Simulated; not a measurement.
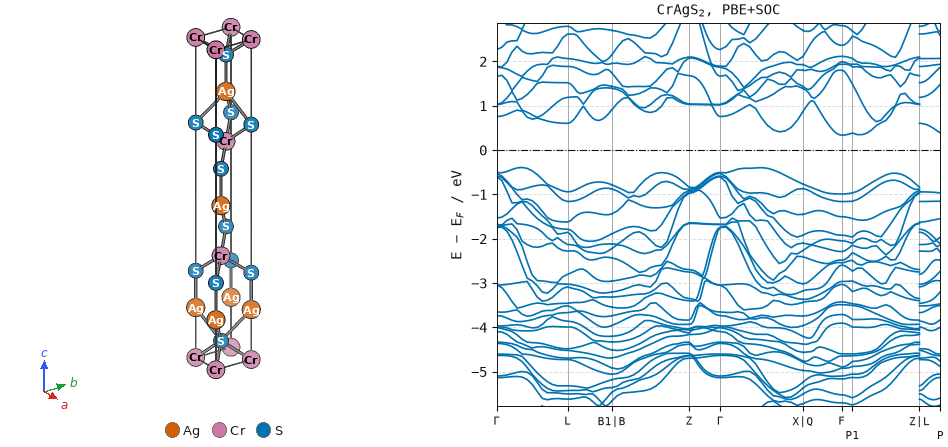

Band structure, beside the structure. Energies are counted from the Fermi level.

Calculation on CrAgS2, space group R3m (No. 160), 4 atoms in the primitive cell; a = 3.497 Å, c = 20.481 Å (hexagonal axes).

Level of theory: PBE, built-in PAW, non-collinear spin, ferromagnetic start, spin-orbit coupling, 9×9×9 k mesh, 420 eV cutoff, Fermi-Dirac smearing of 0.05 eV.

**Is there a gap? Give its size, its kind and where the band edges lie.**

A semiconductor. The gap along this path is 0.73 eV and indirect, from the valence-band top between Γ and L to the conduction-band bottom at F; the smallest direct gap is 0.90 eV, between Γ and X. At P1 the lowest conduction band lies only 0.05 eV higher.

**What are the direct gaps at Z, L and F?**

The direct gaps are 1.87 eV at Z, 1.54 eV at L and 1.33 eV at F.

**How much do the top valence band and the lowest conduction band disperse along the path?**

The top valence band spans 0.6 eV and the lowest conduction band 0.9 eV.

A cell with one magnetic atom can't hold antiferromagnetic order, which such compounds often take. The run is magnetic, so time reversal doesn't pair the spinor levels. LDA, GGA and most meta-GGA functionals understate gaps. In reduced coordinates of the cell that was run, L is (0.5, 0, 0), B1 is (0.5, 0.181, −0.181), B is (0.819, 0.5, 0.181), Z is (0.5, 0.5, 0.5), X is (0.341, 0, −0.341), Q is (0.659, 0.341, 0), F is (0.5, 0.5, 0), P1 is (0.659, 0.659, 0.181) and P is (0.819, 0.341, 0.341).

The PBE band structure with spin-orbit coupling behind this (4 atoms in its input) took 2.5 min of wall time on 2 threads of Arm Neoverse V2, with a peak memory of 1.1 GiB. The command was `dft run input.yaml --threads 2 --pin off --max-ram 5120MiB --backend cpu --events-out ev --progress --plain --runs-dir out`. The host was shared with other jobs. The program was a development build.
